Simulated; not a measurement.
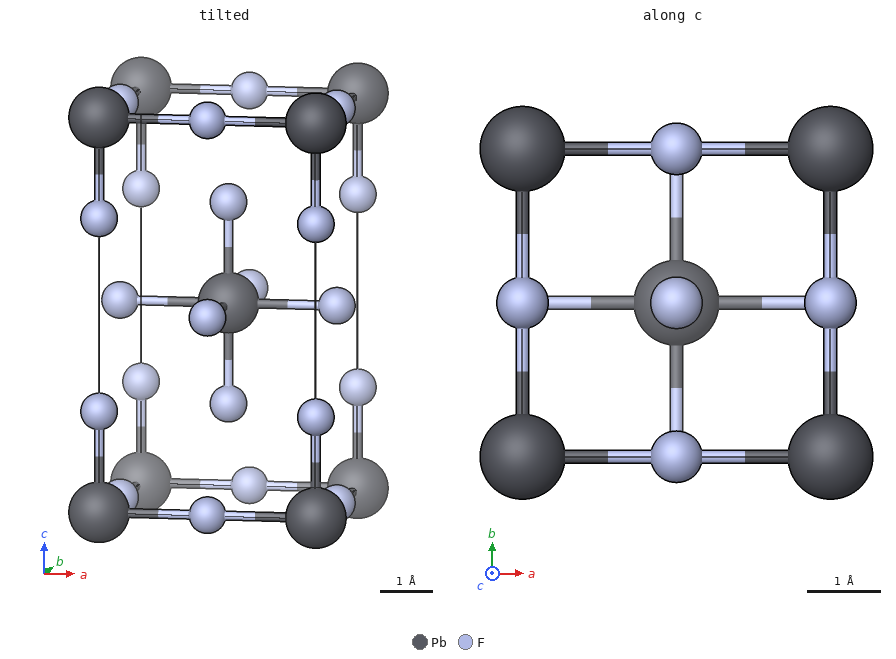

This ball-and-stick model is shown slightly off an axis and along the c axis. Atoms at the boundary of the conventional unit cell (the box) are drawn once for each face, edge or corner they touch.

PbF$_{4}$, space group I4/mmm (No. 139), a = 4.276 Å, b = 4.276 Å, c = 7.719 Å, α = 90.00°, β = 90.00°, γ = 90.00°. The starting point was a structure as deposited in the Crystallography Open Database. Earlier steps of the study may have refined or changed the cell and positions. An electronic-structure calculation with the program was run on it.

This one geometry was computed with an electronic-structure code (DFT, plane waves, PAW) at six levels of theory: r2SCAN, PBE, PBE0, dielectric-dependent PBE0 (fraction 1/eps_inf of PBE), HSE06 and LDA.

> Which level gives the highest pressure at this volume, and what does that say about its equilibrium volume?

Highest: PBE (6.6 GPa), which points to the largest equilibrium volume. Lowest, with the smallest volume: LDA (-1.9 GPa). Levels within 0.5 GPa of each other can't be told apart.

> How does the band gap change with the level of theory?

LDA: a gap of 1.98 eV, indirect; PBE: a gap of 2.15 eV, indirect; r2SCAN: a gap of 2.70 eV, indirect; HSE06: a gap of 3.84 eV, indirect; PBE0: a gap of 4.59 eV, indirect; dielectric-dependent PBE0 (fraction 1/eps_inf of PBE): a gap of 5.33 eV, indirect.

> Collect the results in a table.

| level | cutoff (eV) | k-mesh of the run's cell | gap (eV) | pressure (GPa) |
| --- | --- | --- | --- | --- |
| r2SCAN | 500 | 8×8×8 | 2.70 | 1.1 |
| PBE | 420 | 8×8×8 | 2.15 | 6.6 |
| PBE0 | 420 | 6×6×6 | 4.59 | 0.5 |
| dielectric-dependent PBE0 (fraction 1/eps_inf of PBE) | 420 | 6×6×6 | 5.33 | -1.3 |
| HSE06 | 420 | 6×6×6 | 3.84 | 0.6 |
| LDA | 420 | 8×8×8 | 1.98 | -1.9 |

Gaps are taken on the k-mesh, the band path or extra points of each run.

Cost: 6 timed runs behind this (inputs of 5 atoms) took 3.2 to 76 s of wall time each (median 25 s), on 2 threads of AMD EPYC 7R13 (Zen 3), plus one NVIDIA H100 GPU for 3 of the runs. For example: LDA single point, 3.2 s on 2 threads; PBE band structure, 4 s on 2 threads; r2SCAN single point, 5.8 s on 2 threads; PBE0 single point, 44 s on one NVIDIA H100 GPU, with 2 threads; HSE06 single point, 76 s on one NVIDIA H100 GPU, with 2 threads. Each time covers all that its run computed. The hosts were shared with other jobs. The program was a development build.
